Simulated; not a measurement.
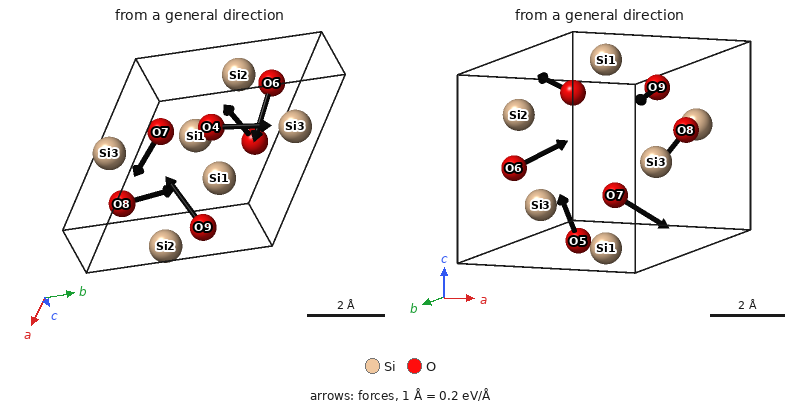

An orthographic spheres-only view of the structure, from two general directions. One simulation cell is outlined, and atoms on its boundary appear in each equivalent place. The arrows are the computed forces on the atoms.

System: SiO2. All computed values are from the program, DFT, dielectric-dependent PBE0 (fraction 1/eps_inf of PBE), plane waves, PAW. Settings: plane-wave cutoff 420 eV, a 6×6×4 k-point grid, no spin polarisation.

Is the structure at a minimum of the energy?

No. The atoms still feel forces of up to about 0.28 eV/Å, far above a usual threshold of 0.01 to 0.03 eV/Å.

Starting structure: a structure listed in the Materials Project. Earlier steps of the study may have refined or changed the cell and positions. It was run through an electronic-structure code as a DFT input.

Time and hardware: the run behind this (9 atoms in its input) took 2.3 min (wall time) on one NVIDIA H100 GPU, with 2 threads of AMD EPYC 7R13 (Zen 3). The host was shared with other jobs. The program was a development build.
